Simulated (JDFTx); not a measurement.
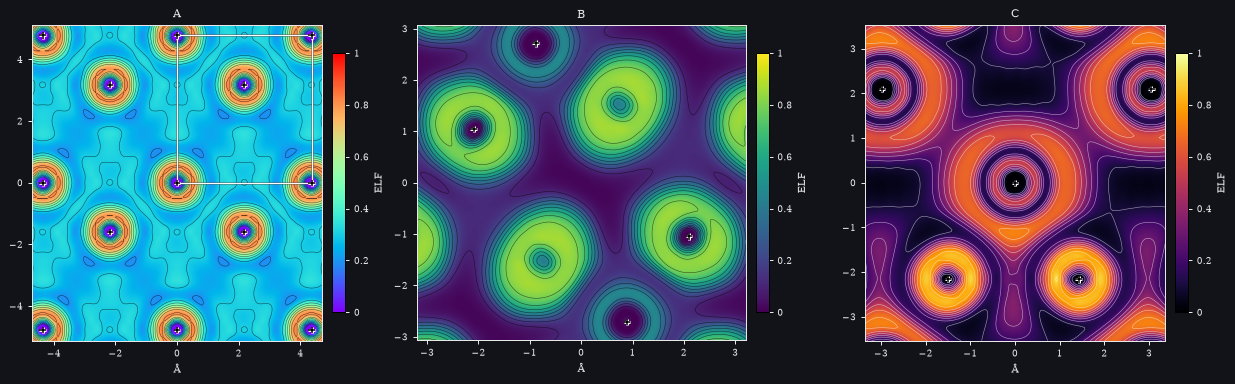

The electron localisation function of 3 systems, each on a plane through atoms (crosses mark nuclei in the plane).

Theory: Kohn-Sham DFT of a periodic cell, PBEsol, PseudoDojo-SR-PBEsol-0.4.1-standard in JDFTx.

System 1: Ru, the (110) plane of the conventional cell. Space group P6₃/mmc; computed pressure about −22 GPa in this cell.

```
Ru
1.0
     2.75887    0.00000    0.00000
    -1.37943    2.38925    0.00000
     0.00000    0.00000    4.36588
Ru
2
Cartesian
  1.3794 0.7964 3.2744
  0.0000 1.5928 1.0915
```

System 2: TiAs, the (110) plane of the conventional cell. Space group P1; a structure from a database of computed crystals, not necessarily the ambient phase; changed on purpose from its base cell (atoms moved at random by about 0.05 A); not relaxed (largest force 1.0 eV/Å); computed pressure about −3 GPa in this cell.

```yaml
crystal:
  lattice:
    - [3.68019, 0.00000, 0.00000]
    - [-1.84009, 3.18714, 0.00000]
    - [0.00000, 0.00000, 6.02367]
  atoms:
    - { symbol: As, position: [0.34565, 0.66954, 0.24646] }
    - { symbol: As, position: [0.68048, 0.34792, 0.75320] }
    - { symbol: Ti, position: [0.99126, 0.99308, 0.99752] }
    - { symbol: Ti, position: [0.00378, 0.00674, 0.48264] }
```

System 3: SnO2, the (111) plane of the conventional cell. Space group P4₂/mnm; computed pressure about 6 GPa in this cell.

**Match each panel to its system.**

Panel A is system 1, Ru: the plane holds Ru. Ru–Ru (2.70 Å): the ELF is about 0.35 at the midpoint. Panel B is system 3, SnO2: the plane holds Sn and O. Sn–O (2.06 Å): the ELF peaks at about 0.85 in the valence shell of O, 0.6 Å from its nucleus, and is about 0.20 at the midpoint; no shared electron pair shows on this line. Panel C is system 2, TiAs: the plane holds As and Ti. Ti–Ti (2.92 Å): the ELF is about 0.30 at the midpoint (no localised pair shows between them).

Wall-clock times: PBEsol equation of state (2 atoms), 44 s; PBEsol single point (2 runs, 4 to 6 atoms), 7.7 to 19 min each. They ran on one thread of various AMD EPYC and Intel Xeon processors. Launch command of the longest: `jdftx -c 1 -i TiAs.in -o TiAs.out`. This isn't a like-for-like benchmark. The hosts were shared with other jobs.
